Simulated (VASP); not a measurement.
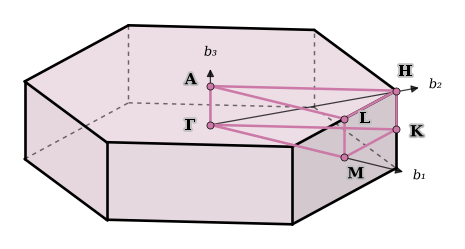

For SnS2, a cell listed in the Materials Project, as set up for an electronic-structure calculation: the figure shows the first Brillouin zone with its special points and a band path. The drawing is computed from the coordinates (standard cell, symmetry found to 0.002 Å).

Labels and path follow the convention of Hinuma et al. (2017), as computed by seekpath; the arrows show the directions of the reciprocal primitive vectors b₁, b₂, b₃.

Question: What lattice type do the shape and the labels point to?

Answer: A primitive hexagonal lattice (hP; extended symbol hP2). The zone is a hexagonal prism in its combinatorial type: 8 faces (6 with 4 edges, 2 with 6 edges), 18 edges, 12 vertices.

Question: Write the standard path through the labelled points.

Answer: Γ–M–K–Γ–A–L–H–A | L–M | H–K

Time and hardware: the PBEsol single point behind this (6 atoms in its input) took 90 s (wall time) on 2 MPI ranks of AMD EPYC 7R43 (Zen 3). The command was `mpirun -np 2 vasp_std > vasp.out`. The host was shared with other jobs, which can slow a run.
